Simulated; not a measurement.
System: Ta.

Method: structures of one element relaxed from several starts, energies per atom over the lowest found; plane waves with PAW datasets, scalar-relativistic, 0 K, zero pressure, differences under 4 meV/atom not resolved, mostly without spin and no moment found where it was tried; k meshes differ from cell to cell, which blurs steps of a few meV. Level: r2SCAN.

- wave cutoff: 500 eV

The lowest cell of each common structure type is shown, the nine lowest types at most, among those that were run; symmetric cells are held by their symmetry and may be saddle points.

Describe the result: the energies of relaxed structures above the lowest found. The cases: beta-tin; hcp; simple hexagonal; dhcp; 9R (Sm type); omega; bcc; A15; fcc.

The lowest is bcc; among the types shown, next comes A15, from 17.2 meV/atom up. In rising order: bcc (0.0); A15 (17.2); omega (224.6); fcc (243.9); dhcp (261.8); 9R (Sm type) (286.1); hcp (305.6); simple hexagonal (703.2); beta-tin (785.5), in meV/atom.

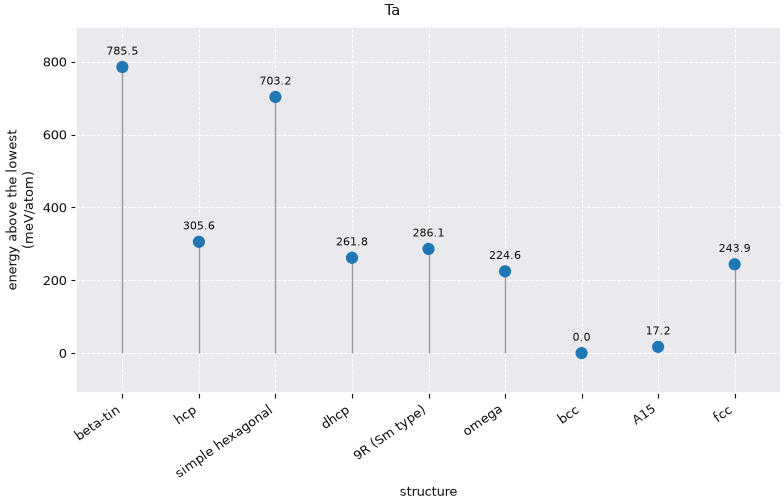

Note: the lowest cell of this level need not be the phase observed; 2 cells of other types, from 164 meV/atom up, lie in this range and aren't shown; no spin-orbit coupling, which matters for this element.

Timing: 16 timed runs behind this (r2SCAN cell relaxation) needed 24 s to 6.1 min of wall time each (median 2.3 min), on 1 to 4 threads of AMD EPYC (Zen 3) or Arm Neoverse V1 (where recorded). Some hosts were shared, so the times are rough. The program was a development build.
